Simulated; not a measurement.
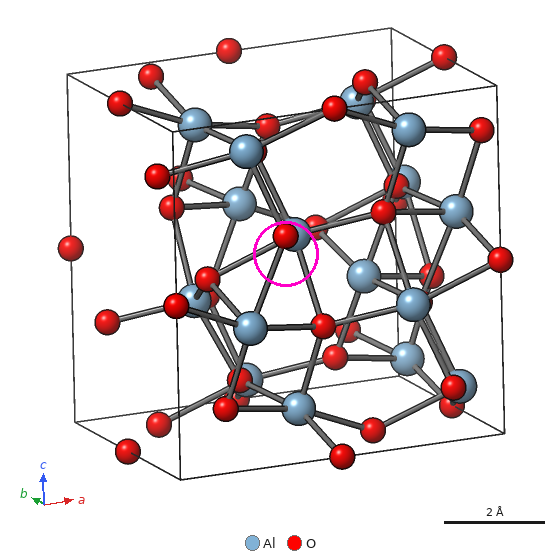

View slightly off an axis, drawn as a ball-and-stick model. The parallelepiped is the supercell. The host is Al$_{2}$O$_{3}$, in a cell of 40 sites, and the cell carries a charge of +1. A ring marks the defect's site.

### How does this supercell depart from the perfect host?

An oxygen vacancy. Around the empty site lie four Al at about 2.0 to 2.1 Å.

Theory: DFT PBE, scalar-relativistic, plane waves, PAW. Numerical settings: E_cut = 420 eV, a 2×2×2 sampling of the Brillouin zone, Gaussian smearing of 0.02 eV, collinear spins.

### Is there a net spin in the supercell?

Yes, a net moment of 1.0 μB per cell in this solution.

The atoms were relaxed in the host's cell with DFT PBE, scalar-relativistic, plane waves, PAW.

The PBE relaxation behind this (39 atoms in its input) took 48 s on 8 threads of Arm Neoverse V1, with a peak memory of 1.8 GiB. The machine was shared, and the program was a development build.
